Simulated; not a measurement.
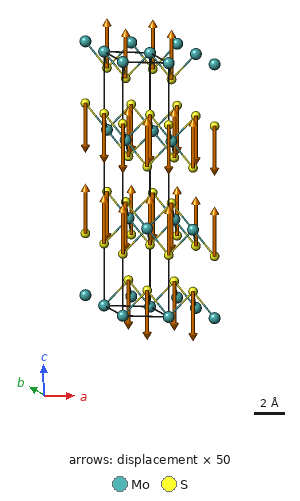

This is a relaxation of crystalline MoS₂ (built on the measured structure type). The starting structure is drawn; orange arrows show the displacements (the part carried along by the change of the cell is left out), 50 times their true length.

The picture is a ball-and-stick view of the conventional cell (3 times the calculation's cell), repeated 2 × 2 × 1 with one cell outlined, seen slightly off an axis. Lengths and directions refer to the drawn axes.

Method: DFT, r2SCAN+rVV10, plane waves, PAW.

Input file:
```yaml
crystal:
  lattice:
    - [1.5694921305, 0.906146704, 5.9392427034]
    - [-1.5694921305, 0.906146704, 5.9392427034]
    - [0.0, -1.8122934081, 5.9392427034]
  atoms:
    - { symbol: Mo, position: [0.0, 0.0, 0.0] }
    - { symbol: S, position: [0.7564217366, 0.7564217366, 0.7564217366] }
    - { symbol: S, position: [0.2435782634, 0.2435782634, 0.2435782634] }
kpoints:
  mp_grid: { grid: [8, 8, 8] }
hamiltonian:
  xc: r2scan
  dispersion: rvv10
scf:
  occupations: { method: fermi_dirac, width: 0.02 }
relax:
  f_tol: 0.005
  cell: {}
```

Launched with:
```bash
dft run input.yaml --threads 2 --pin off --max-ram 2211MiB --backend cpu --events-out ev --progress --plain --runs-dir out
```

Describe the change and its energy.

The energy falls by 35.7 meV per cell of the calculation in 4 accepted moves (6 points after the start). The largest force component goes from 0.26 to 0.00048 eV/Å. The pressure goes from 2.33 to 0.00 GPa. The line search rejected the trial step at point 1 of the run, counted from 0. The SCF was repeated once at an unchanged geometry on a basis and grid sized afresh for the cell, which shifted the energy by 0.8 meV per cell of the calculation at most. The largest moves relative to the cell, 0.070 Å, are those of S2 and S3. S3 goes along +c. Mo stays in place. The drawn cell changes as follows: a = b 3.139 → 3.193 Å (+1.7 %), c 17.818 → 18.231 Å (+2.3 %); the volume changes by +5.9 %. The space group stays R-3m (No. 166). The run took roughly 80 core-seconds on a shared host.
